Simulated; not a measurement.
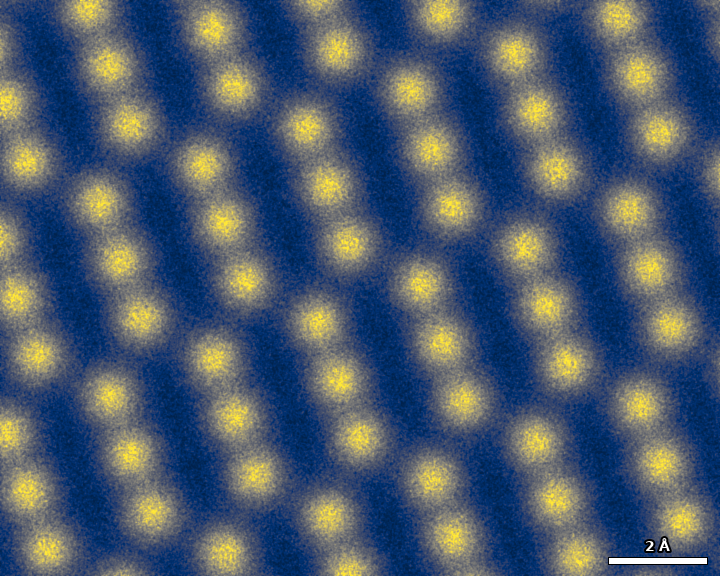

An image along [101] of one of the structures below (computed or model cells, partly hypothetical, each in its standard cell). Simulated as the projected potential of neutral atoms (B = 0.8 Å²) blurred by a 0.68 Å probe, the thin-sample limit of integrated differential phase contrast. Shot noise was added.

A. Pt
Space group P6_3/mmc (No. 194). a = 2.760 Å, b = 2.760 Å, c = 4.777 Å, α = 90.00°, β = 90.00°, γ = 120.00°
```tsv
atom	site	symmetry	x	y	z
Pt	2c	-6m2	0.3333	0.6667	0.2500
```

B. Pt
Space group P6/mmm (No. 191). a = 4.446 Å, b = 4.446 Å, c = 2.649 Å, α = 90.00°, β = 90.00°, γ = 120.00°
| atom | site | symmetry | x | y | z |
| --- | --- | --- | --- | --- | --- |
| Pt | 1a | 6/mmm | 0.0000 | 0.0000 | 0.0000 |
| Pt | 2d | -6m2 | 0.3333 | 0.6667 | 0.5000 |

C. Pt
Space group Fm-3m (No. 225). a = 3.941 Å, b = 3.941 Å, c = 3.941 Å, α = 90.00°, β = 90.00°, γ = 90.00°
```json
{"atom": "Pt", "site": "4a", "symmetry": "m-3m", "x": "0.0000", "y": "0.0000", "z": "0.0000"}
```

D. Pt
Space group Im-3m (No. 229). a = 3.123 Å, b = 3.123 Å, c = 3.123 Å, α = 90.00°, β = 90.00°, γ = 90.00°
```
atom  site  symmetry       x       y       z
  Pt    2a      m-3m  0.0000  0.0000  0.0000
```

Which structure was imaged?

B, Pt. Along [101] the projected cells are A 2.39 × 2.67 Å, 117°; B 2.28 × 4.01 Å, 106°; C 2.41 × 2.41 Å, 109°; D 1.56 × 2.21 Å, 90°. The image repeats as B does.

Structure B: the geometry relaxed with the program, DFT, LDA (PW92), plane waves (420 eV) with PAW, scalar-relativistic; the starting structure was generated, so it need not be a known form of this composition.

Timing: 4 timed runs behind this needed 1.8 to 27 s of wall time each, on 2 to 4 threads of Arm Neoverse V1 or Arm Neoverse V2 (where recorded). Launch command of the longest: `dft run input.yaml --threads 2 --pin off --max-ram 6144MiB --backend cpu --events-out ev --progress --plain --runs-dir out`. Some hosts were shared, and the program was a development build.
